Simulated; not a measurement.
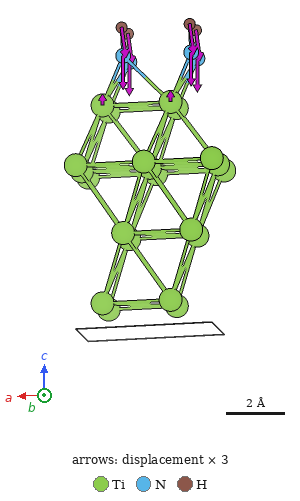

This is a constrained relaxation of a slab of composition Ti₄HN (cut from the Fm-3m phase). The starting structure is drawn; purple arrows show the displacements, magnified 3 times.

A ball-and-stick model of the 2 × 2 repeat of the cell, outlined in the plane, without the vacuum, seen from a free direction.

Case: NH put at a hollow Ti-Ti-Ti site. The slab is the (1 1 1) face of Ti with NH on it. 2 atoms are held fixed.

Computed with DFT PBEsol, scalar-relativistic, plane waves, PAW. Settings: plane-wave cutoff 420 eV; k-point mesh 12 × 12 × 1; occupations gaussian; smearing width 0.1 eV; no spin polarisation; dipole correction; atoms relaxed in a fixed cell; force threshold 0.03 eV/Å; at most 70 steps.

Question: What did the optimiser do to the structure, and how much energy did it gain?

Answer: The H atom moves most: 0.42 Å at 26° to the normal (−c side). By element the largest moves are H 0.42 Å, N 0.40 Å, Ti 0.15 Å. The lattice vectors keep their values. Some distances before and after: N–Ti 2.316 → 1.972 Å, Ti–Ti 2.744 → 2.875 Å, Ti–Ti 2.899 → 2.883 Å, H–N 1.020 → 1.026 Å. Among the angles between lasting bonds that change: Ti–N–H 141.0° → 123.1°, Ti–N–Ti 76.5° → 93.3°, Ti–N–H 137.1° → 123.0°. The energy falls by 1.868 eV per cell of the calculation in 5 accepted moves (6 points after the start). The largest force component left free by the constraints goes from 4.9 to 0.0069 eV/Å. 1 step only repeated the SCF at the same geometry. The run took 3.2 min on 2 threads of Arm Neoverse V1, on a shared host, peak memory 0.67 GiB.

Limits of the set-up: the periodic images lie only 2.9 Å apart, so the values are limited by the cell's size.
